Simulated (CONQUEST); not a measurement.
# Energy of SnS along an even scaling of the cell

System: SnS (8 atoms in the cell).
Method: Kohn-Sham DFT of a periodic cell, LDA, PseudoDojo NC LDA, no spin polarisation (CONQUEST 1.3).

The 7 runs differ only in the geometry, by an even scaling of the cell at fixed fractional positions. The structure derives from an entry of the Crystallography Open Database.

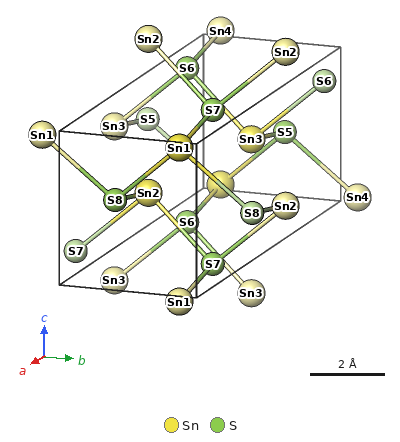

Figure 1. The structure of run 4 (ball-and-stick view of the cell of the calculation, set on other vectors, seen slightly off an axis; neighbours outside the cell are drawn fainter; atoms are numbered from 1 in the order of the input).

### Input of run 4
```
IO.Title SnS
IO.Coordinates coords.dat
IO.FractionalAtomicCoords T
IO.Iprint 2
IO.Iprint_init 1
General.NumberOfSpecies 2
General.PseudopotentialType hamann
AtomMove.TypeOfRun static
AtomMove.FullStress T
Grid.PointsAlongX 40
Grid.PointsAlongY 48
Grid.PointsAlongZ 108
DM.SolutionMethod diagon
Diag.MPMesh T
Diag.GammaCentred T
Diag.MPMeshX 7
Diag.MPMeshY 6
Diag.MPMeshZ 3
Diag.kT 0.00183747
minE.SCTolerance 1e-6
SC.MaxIters 100
IO.AtomChargeOutput T
%block ChemicalSpeciesLabel
1 118.710 Sn
2 32.070 S
%endblock
```

Command:
```bash
Conquest
```

Lattice vectors (Å) and fractional positions of run 4:
```
   3.987000    0.000000    0.000000
   0.000000    4.334000    0.000000
   0.000000    0.000000   11.200000
Sn  0.750000  0.880200  0.880600
Sn  0.250000  0.380200  0.619400
Sn  0.750000  0.619800  0.380600
Sn  0.250000  0.119800  0.119400
S   0.750000  0.520700  0.149200
S   0.250000  0.020700  0.350800
S   0.750000  0.979300  0.649200
S   0.250000  0.479300  0.850800
```

Run 2 has the same physical settings and fractional positions; its lattice vectors (Å) are:
```
   3.933115    0.000000    0.000000
   0.000000    4.275425    0.000000
   0.000000    0.000000   11.048630
```

### Results, with one run withheld

```tsv
run	volume per atom (Å³)	free energy per atom, from the lowest run given (meV)	pressure (GPa)	gap on the mesh (eV)
1	22.740	7.92	2.83	0.72
2	23.224	?	?	?
3	23.708	0.00	−0.06	0.87
4	24.192	2.11	−1.33	0.94
5	24.675	8.05	−2.50	0.98
6	25.159	17.09	−3.43	1.02
7	25.643	28.83	−4.33	1.05
```

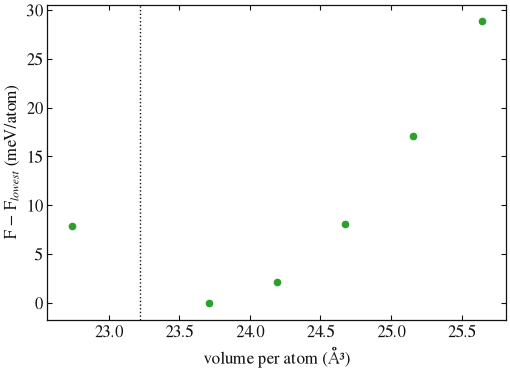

Figure 2. Free energy per atom of the runs given; the dotted line marks run 2.

What should run 2 give?

A cubic polynomial in V^(−2/3) (the Birch–Murnaghan form), fitted to the 6 runs given, misses them by at most 0.10 meV per atom. With x = V^(−2/3) − 0.11913 Å⁻², it reads F = 3.4281 − 3200.8 x + 7.2429e+05 x² + 2.447e+06 x³ (meV per atom). At run 2 it gives 1.67 meV per atom, and the run itself gives 1.77. The slope of the fit gives a pressure −dF/dV of 1.29 GPa there, and the run prints 1.34 GPa. The fit has its minimum at 23.666 Å³ per atom, where V d²F/dV² gives 65.6 GPa. Cell shape and fractional positions are held, so this is the stiffness under even scaling; the relaxed bulk modulus wasn't computed and can be far lower in a crystal of layers, chains or molecules like this one. The gap on the mesh goes, without turning, from 0.72 eV in run 1 to 1.05 eV in run 7; run 2 has 0.80 eV. These are gaps of this functional on this mesh, which can miss the band edges; they aren't the measured gap.

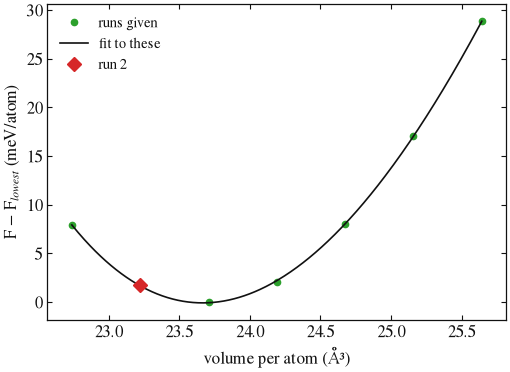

Figure 3. The fit and the withheld run.

### Some lines of the output (run 2)
```
[...]
          DFT Total Energy                 :      -358.600803288677071 Ha
          Free Energy (E-TS)               :      -358.609828513191701 Ha
          DFT Total Energy                 :      -358.608964154472176 Ha
          Free Energy (E-TS)               :      -358.609507644769906 Ha
          DFT Total Energy                 :      -358.609101154431983 Ha
          Free Energy (E-TS)               :      -358.609382637712031 Ha
          DFT Total Energy                 :      -358.609356443698402 Ha
          Free Energy (E-TS)               :      -358.609373413081414 Ha
          DFT Total Energy                 :      -358.609372499896722 Ha
          Free Energy (E-TS)               :      -358.609373282535500 Ha
          DFT Total Energy                 :      -358.609372676426915 Ha
      | Free Energy as E-TS      =      -358.609373282535500 Ha
      |* DFT total energy        =      -358.609372676426915 Ha
    force: Average pressure:      1.33535925 GPa
```

Notes: With a small basis of atomic orbitals these values can differ much from converged plane-wave results.

Timing: 7 timed runs behind this (LDA equation of state) needed 1.8 to 2.1 min of wall time each (median 1.9 min), on one thread of Intel Xeon Platinum 8259CL (Skylake/Cascade Lake). The hosts were shared with other jobs.
